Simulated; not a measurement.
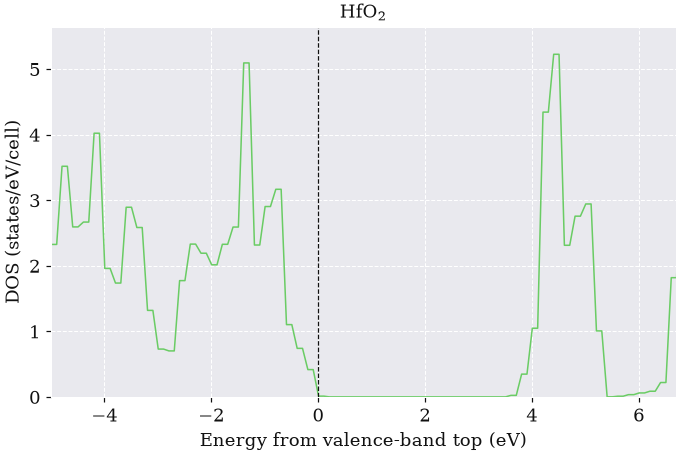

Density of states. Energies are counted from the top of the valence band.

System: fluorite-type HfO2, space group Fm-3m (No. 225), 3 atoms in the primitive cell; cubic a = 5.115 Å.

Level of theory: PBEsol, all-electron LAPW, no spin polarisation, no spin-orbit coupling, 9×9×9 k mesh in the self-consistent step.

Q: Is there a gap at the Fermi level, and how wide?

A: There is a gap; over the k points computed it is 3.69 eV.

Q: Where is the tallest peak of the filled states in the window?

A: Within the window shown, the tallest peak of the filled states lies 1.4 eV under the valence-band top, at about 5.1 states per eV and cell.

The density of states comes from the program's own step for it, whose mesh and broadening can differ from those of the self-consistent step. An odd mesh through Γ misses points on the zone boundary, where band edges often lie. Spin-orbit coupling is left out, which matters for Hf. LDA, GGA and most meta-GGA functionals understate gaps. The cell is at −10 GPa in this functional. The usual form of HfO2 is monoclinic (baddeleyite).

The run behind this (3 atoms in its input) needed 9.7 s (wall time) on 2 threads of Arm Neoverse V1. Command: `dft run input.yaml --threads 2 --pin off --max-ram 8192MiB --backend cpu --events-out ev --progress --plain --runs-dir out`. The host was shared, so the time is rough. The program was a development build.
